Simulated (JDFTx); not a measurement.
# Run report: CsH, geometry relaxation (part 2 of 2)

Continued. System: CsH (2 atoms in the cell). Method: Kohn-Sham DFT of a periodic cell, SCAN, SG15-PBE-1.2, no spin polarisation (JDFTx 1.7.0 (patched build)); cutoff 1088.45 eV, 3×3×3 k-mesh, fermi-dirac of 0.05 eV. The structure derives from an entry of the Crystallography Open Database.

Geometry of the input (Å; fractional positions):
```
0.0000  3.1880  3.1880
3.1880  0.0000  3.1880
3.1880  3.1880  0.0000
Cs 0.0000  0.0000  0.0000
H  0.5000  0.5000  0.5000
```

**Log, continued**
```
-------- Electronic minimization -----------
Will mix electronic and kinetic density at each iteration.
	FillingsUpdate:  mu: +0.157620579  nElectrons: 10.000000
	FillingsUpdate:  mu: +0.158404303  nElectrons: 10.000000
SCF: Cycle:  0   F: -20.808878337255656   dF: -2.688e-05   |Residual|: 3.669e-03   |deigs|: 3.259e-06
	FillingsUpdate:  mu: +0.158420611  nElectrons: 10.000000
SCF: Cycle:  1   F: -20.808880941266857   dF: -2.604e-06   |Residual|: 2.081e-03   |deigs|: 3.514e-04
	FillingsUpdate:  mu: +0.158424216  nElectrons: 10.000000
SCF: Cycle:  2   F: -20.808882381262379   dF: -1.440e-06   |Residual|: 3.249e-04   |deigs|: 4.599e-04
	FillingsUpdate:  mu: +0.158400115  nElectrons: 10.000000
SCF: Cycle:  3   F: -20.808882435769050   dF: -5.451e-08   |Residual|: 1.707e-04   |deigs|: 5.881e-05
	FillingsUpdate:  mu: +0.158392089  nElectrons: 10.000000
SCF: Cycle:  4   F: -20.808882458888029   dF: -2.312e-08   |Residual|: 3.172e-05   |deigs|: 3.360e-05
	FillingsUpdate:  mu: +0.158392601  nElectrons: 10.000000
SCF: Cycle:  5   F: -20.808882462350184   dF: -3.462e-09   |Residual|: 3.459e-05   |deigs|: 6.531e-06
	FillingsUpdate:  mu: +0.158392167  nElectrons: 10.000000
SCF: Cycle:  6   F: -20.808882465381643   dF: -3.031e-09   |Residual|: 9.546e-06   |deigs|: 7.997e-06
	FillingsUpdate:  mu: +0.158392198  nElectrons: 10.000000
SCF: Cycle:  7   F: -20.808882465641414   dF: -2.598e-10   |Residual|: 8.585e-06   |deigs|: 8.601e-07
	FillingsUpdate:  mu: +0.158392409  nElectrons: 10.000000
SCF: Cycle:  8   F: -20.808882465845446   dF: -2.040e-10   |Residual|: 5.751e-06   |deigs|: 1.502e-06
SCF: Converged (|Delta E|<1.000000e-09 for 2 iters).

Setting wave functions to eigenvectors of Hamiltonian
# Lattice vectors:
R =
[            0      6.01352      6.01352  ]
[      6.01352            0      6.01352  ]
[      6.01352      6.01352            0  ]
unit cell volume = 434.926

# Strain tensor in Cartesian coordinates:
[  -0.00181453            0            0  ]
[            0  -0.00181453            0  ]
[            0            0  -0.00181453  ]

# Stress tensor in Cartesian coordinates [Eh/a0^3]:
[  6.11252e-06            0            0  ]
[            0  6.11252e-06            0  ]
[            0            0  6.11252e-06  ]

# Ionic positions in lattice coordinates:
ion Cs   0.000000000000000  -0.000000000000000   0.000000000000000 1
ion H   0.500000000000000   0.500000000000000   0.500000000000000 1

# Forces in Cartesian coordinates:
force Cs  -0.000000000000000   0.000000000000000  -0.000000000000000 1
force H   0.000000000000000  -0.000000000000000   0.000000000000000 1

# Energy components:
   Eewald =      -16.4452012499547919
       EH =        3.1924704676862139
     Eloc =      -13.1069982521886566
      Enl =        3.4051949007571789
      Exc =       -3.5685384687416213
       KE =        5.7141901365962324
-------------------------------------
     Etot =      -20.8088824658454463
       TS =        0.0000000000000001
-------------------------------------
        F =      -20.8088824658454463

LatticeMinimize: Iter:   1  F: -20.808882465845446  |grad|_K:  6.066e-04  alpha:  3.100e+01  linmin: -1.000e+00

-------- Electronic minimization -----------
Will mix electronic and kinetic density at each iteration.
	FillingsUpdate:  mu: +0.158392409  nElectrons: 10.000000
	FillingsUpdate:  mu: +0.164067711  nElectrons: 10.000000
SCF: Cycle:  0   F: -20.808691971237430   dF: -1.355e-03   |Residual|: 2.636e-02   |deigs|: 1.468e-04
	FillingsUpdate:  mu: +0.164171067  nElectrons: 10.000000
SCF: Cycle:  1   F: -20.808826079137777   dF: -1.341e-04   |Residual|: 1.508e-02   |deigs|: 2.501e-03
	FillingsUpdate:  mu: +0.164166421  nElectrons: 10.000000
[... 5 further cycles ...]
SCF: Cycle:  7   F: -20.808907034699605   dF: -8.216e-10   |Residual|: 1.218e-05   |deigs|: 3.270e-06
	FillingsUpdate:  mu: +0.163953892  nElectrons: 10.000000
SCF: Cycle:  8   F: -20.808907035238875   dF: -5.393e-10   |Residual|: 3.851e-06   |deigs|: 2.779e-06
SCF: Converged (|Delta E|<1.000000e-09 for 2 iters).

Setting wave functions to eigenvectors of Hamiltonian
# Lattice vectors:
R =
[            0      5.97365      5.97365  ]
[      5.97365            0      5.97365  ]
[      5.97365      5.97365            0  ]
unit cell volume = 426.334

# Strain tensor in Cartesian coordinates:
[  -0.00843107            0            0  ]
[            0  -0.00843107            0  ]
[            0            0  -0.00843107  ]

# Stress tensor in Cartesian coordinates [Eh/a0^3]:
[ -5.08827e-07            0            0  ]
[            0 -5.08827e-07            0  ]
[            0            0 -5.08827e-07  ]

# Ionic positions in lattice coordinates:
ion Cs  -0.000000000000000  -0.000000000000000   0.000000000000000 1
ion H   0.500000000000000   0.500000000000000   0.500000000000000 1

# Forces in Cartesian coordinates:
force Cs   0.000000000000000  -0.000000000000000  -0.000000000000000 1
force H  -0.000000000000000  -0.000000000000000  -0.000000000000000 1

# Energy components:
   Eewald =      -16.5549368551090161
       EH =        3.1392781790765523
     Eloc =      -12.9475716251359625
      Enl =        3.4055869279088746
      Exc =       -3.5715800802814468
       KE =        5.7203164183021249
-------------------------------------
     Etot =      -20.8089070352388745
       TS =        0.0000000000000001
-------------------------------------
        F =      -20.8089070352388745

LatticeMinimize: Iter:   2  F: -20.808907035238875  |grad|_K:  4.950e-05  alpha:  1.000e+00  linmin:  1.000e+00

-------- Electronic minimization -----------
Will mix electronic and kinetic density at each iteration.
	FillingsUpdate:  mu: +0.163953892  nElectrons: 10.000000
	FillingsUpdate:  mu: +0.163538583  nElectrons: 10.000000
SCF: Cycle:  0   F: -20.808906056734688   dF: -7.103e-06   |Residual|: 1.887e-03   |deigs|: 7.987e-07
	FillingsUpdate:  mu: +0.163530100  nElectrons: 10.000000
SCF: Cycle:  1   F: -20.808906789416202   dF: -7.327e-07   |Residual|: 1.069e-03   |deigs|: 1.814e-04
	FillingsUpdate:  mu: +0.163526128  nElectrons: 10.000000
[... 3 further cycles ...]
SCF: Cycle:  5   F: -20.808907193214566   dF: -8.456e-10   |Residual|: 1.738e-05   |deigs|: 3.943e-06
	FillingsUpdate:  mu: +0.163544207  nElectrons: 10.000000
SCF: Cycle:  6   F: -20.808907193937618   dF: -7.231e-10   |Residual|: 5.186e-06   |deigs|: 3.560e-06
SCF: Converged (|Delta E|<1.000000e-09 for 2 iters).

Setting wave functions to eigenvectors of Hamiltonian
# Lattice vectors:
R =
[            0      5.97655      5.97655  ]
[      5.97655            0      5.97655  ]
[      5.97655      5.97655            0  ]
unit cell volume = 426.954

# Strain tensor in Cartesian coordinates:
[    -0.007951            0            0  ]
[            0    -0.007951            0  ]
[            0            0    -0.007951  ]

# Stress tensor in Cartesian coordinates [Eh/a0^3]:
[ -1.37524e-09            0            0  ]
[            0 -1.37524e-09            0  ]
[            0            0 -1.37524e-09  ]

# Ionic positions in lattice coordinates:
ion Cs  -0.000000000000000  -0.000000000000000   0.000000000000000 1
ion H   0.500000000000000   0.500000000000000   0.500000000000000 1

# Forces in Cartesian coordinates:
force Cs  -0.000000000000000  -0.000000000000000   0.000000000000000 1
force H   0.000000000000000  -0.000000000000000   0.000000000000000 1

# Energy components:
   Eewald =      -16.5469255831317632
       EH =        3.1431465259385809
     Eloc =      -12.9591976134797200
      Enl =        3.4055686085697676
      Exc =       -3.5713561684155248
       KE =        5.7198570365810433
-------------------------------------
     Etot =      -20.8089071939376176
       TS =        0.0000000000000001
-------------------------------------
        F =      -20.8089071939376176

LatticeMinimize: Iter:   3  F: -20.808907193937618  |grad|_K:  1.340e-07  alpha:  1.000e+00  linmin: -1.000e+00

-------- Electronic minimization -----------
Will mix electronic and kinetic density at each iteration.
	FillingsUpdate:  mu: +0.163544207  nElectrons: 10.000000
	FillingsUpdate:  mu: +0.163543224  nElectrons: 10.000000
SCF: Cycle:  0   F: -20.808907193900062   dF: -1.008e-11   |Residual|: 8.963e-07   |deigs|: 4.114e-08
	FillingsUpdate:  mu: +0.163543175  nElectrons: 10.000000
SCF: Cycle:  1   F: -20.808907194041076   dF: -1.410e-10   |Residual|: 5.647e-06   |deigs|: 1.430e-07
SCF: Converged (|Delta E|<1.000000e-09 for 2 iters).

Setting wave functions to eigenvectors of Hamiltonian
# Lattice vectors:
R =
[            0      5.97655      5.97655  ]
[      5.97655            0      5.97655  ]
[      5.97655      5.97655            0  ]
unit cell volume = 426.955

# Strain tensor in Cartesian coordinates:
[  -0.00794976            0            0  ]
[            0  -0.00794976            0  ]
[            0            0  -0.00794976  ]

# Stress tensor in Cartesian coordinates [Eh/a0^3]:
[  1.37203e-08            0            0  ]
[            0  1.37203e-08            0  ]
[            0            0  1.37203e-08  ]

# Ionic positions in lattice coordinates:
ion Cs  -0.000000000000000  -0.000000000000000   0.000000000000000 1
ion H   0.500000000000000   0.500000000000000   0.500000000000000 1

# Forces in Cartesian coordinates:
force Cs  -0.000000000000000  -0.000000000000000   0.000000000000000 1
force H  -0.000000000000000   0.000000000000000   0.000000000000000 1

# Energy components:
   Eewald =      -16.5469048569481068
       EH =        3.1431612537266429
     Eloc =      -12.9592387564521143
      Enl =        3.4055693094223489
      Exc =       -3.5713568628411116
       KE =        5.7198627190512656
-------------------------------------
     Etot =      -20.8089071940410761
       TS =        0.0000000000000001
-------------------------------------
        F =      -20.8089071940410761

LatticeMinimize: Iter:   4  F: -20.808907194041076  |grad|_K:  1.337e-06  alpha:  1.000e+00  linmin:  1.000e+00
LatticeMinimize: Converged (|Delta F|<1.000000e-06 for 2 iters).

Dumping 'run.eigStats' ...
	eMin: -0.697016 at state 0 ( [ +0.000000 +0.000000 +0.000000 ] spin 0 )
	HOMO: +0.101273 at state 1 ( [ +0.000000 +0.000000 +0.333333 ] spin 0 )
	mu  : +0.163543
	LUMO: +0.239911 at state 1 ( [ +0.000000 +0.000000 +0.333333 ] spin 0 )
	eMax: +0.420492 at state 3 ( [ +0.000000 +0.333333 -0.333333 ] spin 0 )
	HOMO-LUMO gap: +0.138638
	Optical gap  : +0.138638 at state 1 ( [ +0.000000 +0.000000 +0.333333 ] spin 0 )
Done!
```

**Trajectory as extended XYZ (Å, eV, eV/Å), 5 frames, from step=0 to step=4**
```
2
Lattice="0.0000 3.1880 3.1880 3.1880 0.0000 3.1880 3.1880 3.1880 0.0000" Properties=species:S:1:pos:R:3:forces:R:3 step=0 energy=-566.23809
Cs    0.0000    0.0000    0.0000    0.0000   0.0000   0.0000
H     3.1880    3.1880    3.1880    0.0000   0.0000   0.0000
2
Lattice="0.0000 3.1822 3.1822 3.1822 0.0000 3.1822 3.1822 3.1822 0.0000" Properties=species:S:1:pos:R:3:forces:R:3 step=1 energy=-566.23854
Cs    0.0000    0.0000    0.0000    0.0000   0.0000   0.0000
H     3.1822    3.1822    3.1822    0.0000   0.0000   0.0000
2
Lattice="0.0000 3.1611 3.1611 3.1611 0.0000 3.1611 3.1611 3.1611 0.0000" Properties=species:S:1:pos:R:3:forces:R:3 step=2 energy=-566.23921
Cs    0.0000    0.0000    0.0000    0.0000   0.0000   0.0000
H     3.1611    3.1611    3.1611    0.0000   0.0000   0.0000
2
Lattice="0.0000 3.1627 3.1627 3.1627 0.0000 3.1627 3.1627 3.1627 0.0000" Properties=species:S:1:pos:R:3:forces:R:3 step=3 energy=-566.23921
Cs    0.0000    0.0000    0.0000    0.0000   0.0000   0.0000
H     3.1627    3.1627    3.1627    0.0000   0.0000   0.0000
2
Lattice="0.0000 3.1627 3.1627 3.1627 0.0000 3.1627 3.1627 3.1627 0.0000" Properties=species:S:1:pos:R:3:forces:R:3 step=4 energy=-566.23921
Cs    0.0000    0.0000    0.0000    0.0000   0.0000   0.0000
H     3.1627    3.1627    3.1627    0.0000   0.0000   0.0000
```

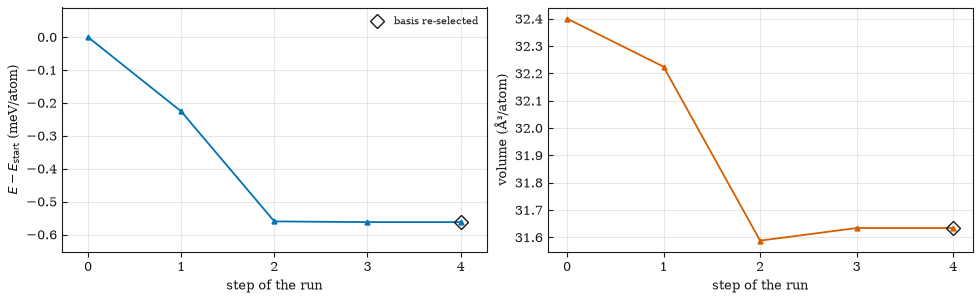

Progress of the relaxation, step by step (steps are counted from 0).

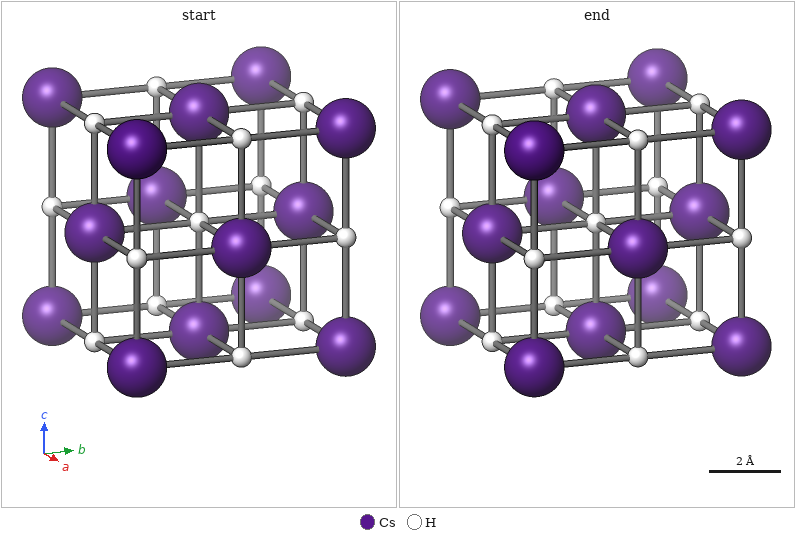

Before (left) and after (right) the relaxation, at one scale (ball-and-stick view of the cell 4 times as large as that of the calculation, set on its symmetry axes, seen slightly off an axis). The atoms keep their places relative to the cell (all moves are under 0.005 Å). The drawn cell changes as follows: a = b = c 6.376 → 6.325 Å (−0.8 %); the volume changes by −2.4 %. Distances before and after: Cs1–H2 3.188 → 3.163 Å. The space group stays Fm-3m (No. 225). The energy falls by 0.6 meV per atom in 3 geometry steps. All forces vanish by symmetry, so only the cell relaxes. (Atoms are counted from 1 in the order of the input.)

Command: `jdftx -c 1 -i CsH.in -o CsH.out`.
